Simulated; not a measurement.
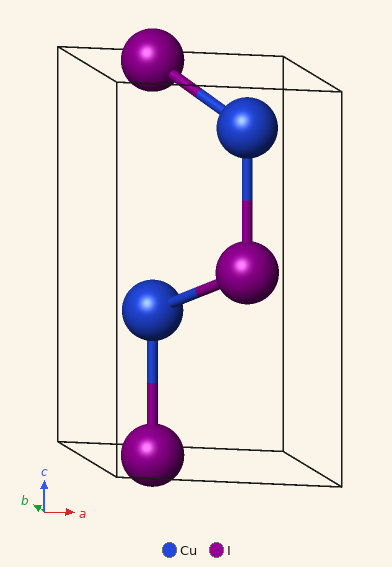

Ball-and-stick model, viewed slightly off an axis. Atoms at the boundary of the conventional unit cell (the box) are drawn once for each face, edge or corner they touch.

Edges and angles: a = 4.288 Å, b = 4.288 Å, c = 7.339 Å, α = 90.00°, β = 90.00°, γ = 120.00°.

Bond cut-offs: Cu–I up to 3.35 Å (cut-off distances).

Q: Read off the composition.

A: CuI. The cell holds 2 Cu, 2 I, counting shared atoms by their share.

Q: What is the Hermann-Mauguin symbol of the space group?

A: P6_3mc (No. 186), with Cu on 2b and I on 2b.

Q: Which known structure type is this?

A: Wurtzite.

Q: What kind of network do the bonds form?

A: The bonds build a three-dimensional framework.

Starting structure: a structure listed in the Materials Project. The cell was then strained or its atoms displaced on purpose. The atoms were relaxed in a fixed cell with DFT PBE, scalar-relativistic, plane waves, PAW.

Timing: the PBE relaxation behind this (4 atoms in its input) took 73 s of wall time on one thread of Intel Xeon Platinum 8488C (Sapphire Rapids), with a peak memory of 0.51 GiB. The host was shared, so the time is rough. The program was a development build.
